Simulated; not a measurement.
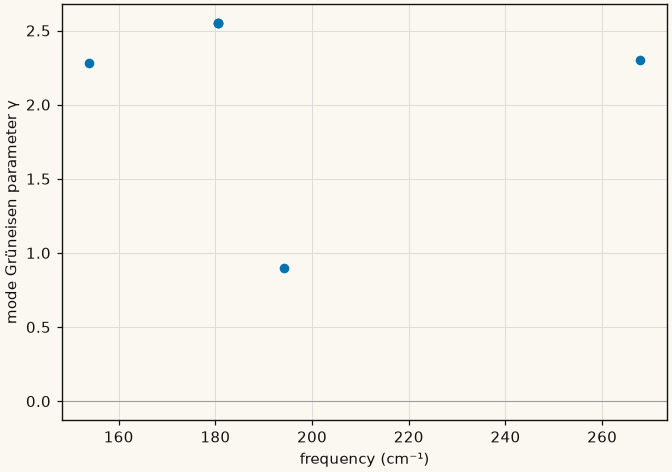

The plot gives the computed mode Grüneisen parameters against frequency.

Computed with an electronic-structure code: mode Grüneisen parameters, minus d ln(frequency) over d ln(volume), from cells at 0.98 and 1.02 times the rest volume with shape and atoms relaxed, modes matched by rank; plane waves with PAW datasets, Γ-centred k mesh. Level: PBEsol, no spin polarisation.

For which of these solids was it computed?
A. Sn, I4/mmm (No. 139), 26.5 Å³/atom
B. Mo, Im-3m (No. 229), 15.3 Å³/atom
C. Au, Fm-3m (No. 225), 17.0 Å³/atom

Answer. B, Mo: modes from 153.9 to 267.8 cm⁻¹. The others give: Sn, modes from 26.7 to 104.2 cm⁻¹; Au, modes from 59.0 to 152.7 cm⁻¹.

For Au, limits of the calculation: metal sensitive to the k mesh.

For Mo, limits of the calculation: levels loosely converged; metal sensitive to the k mesh.

For Sn, limits of the calculation: levels loosely converged; metal sensitive to the k mesh; vibrations at or below zero.

Time and hardware: 18 timed runs behind this needed 1.1 s to 4.3 min of wall time each (median 33 s), on one thread of various AMD EPYC and Intel Xeon processors. The hosts were shared with other jobs. The program was a development build.
